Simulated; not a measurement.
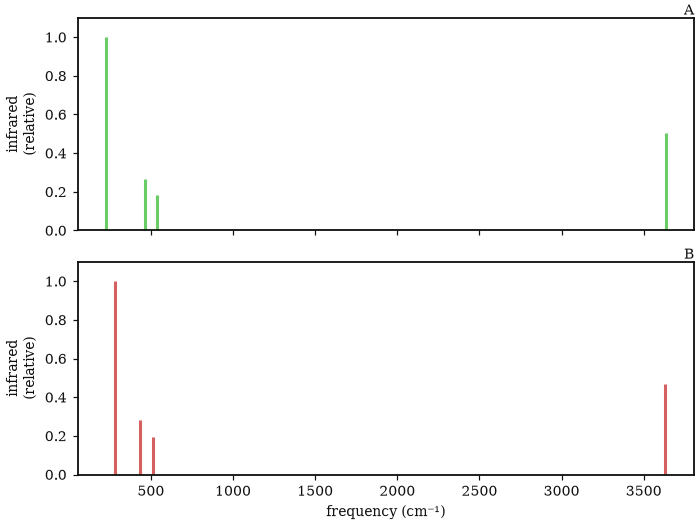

The figure compares two calculations of the infrared spectrum of the zone-centre phonons. The first is for MgH₂O₂, space group P-3m1 (No. 164).

Starting cell:
```
Mg H O
1.0
     2.97866    0.00000    0.00000
    -1.48933    2.57960    0.00000
     0.00000    0.00000    4.17250
Mg H O
1 2 2
Direct
  0.00000 0.00000 0.00000
  0.33333 0.66667 0.48024
  0.66667 0.33333 0.51976
  0.33333 0.66667 0.24622
  0.66667 0.33333 0.75378
```

How it was computed, with an electronic-structure code: infrared-active and silent optical phonons at the zone centre of an insulator with atoms at rest in the given cell, intensity summed over the level, zero macroscopic field, imaginary frequencies are negative; PAW. Level: LDA, no spin polarisation.

- wave cutoff: 420 eV
- k mesh: 9×9×6
- occupations: fixed
- pressure: 15 GPa

In the second, the cell is expanded by 5.5 % in volume, to 6.77 Å³/atom, with shape and atoms relaxed (pressure 8 GPa against 15).

**Which of A and B is the second calculation, and what did the change do?**

B. The strongest infrared line rises from 223.8 to 283.5 cm⁻¹ (+27 %) and the highest clear line hardly changes (3635.4 and 3632.3 cm⁻¹). The shift of the strongest infrared line amounts to a Grüneisen parameter of −4.40.

For both, limits of the calculation: odd k mesh can miss points on the zone edge.

Time and hardware: of two timed runs behind this (LDA phonon), the shorter took 1.7 min of wall time and the longer 2 min, on one thread of Arm Neoverse N1. Launch command: `dft run input.yaml --threads 1 --pin off --max-ram 1228MiB --backend cpu --events-out ev --progress --plain --runs-dir out`. The hosts were shared, so the times are rough. The program was a development build.
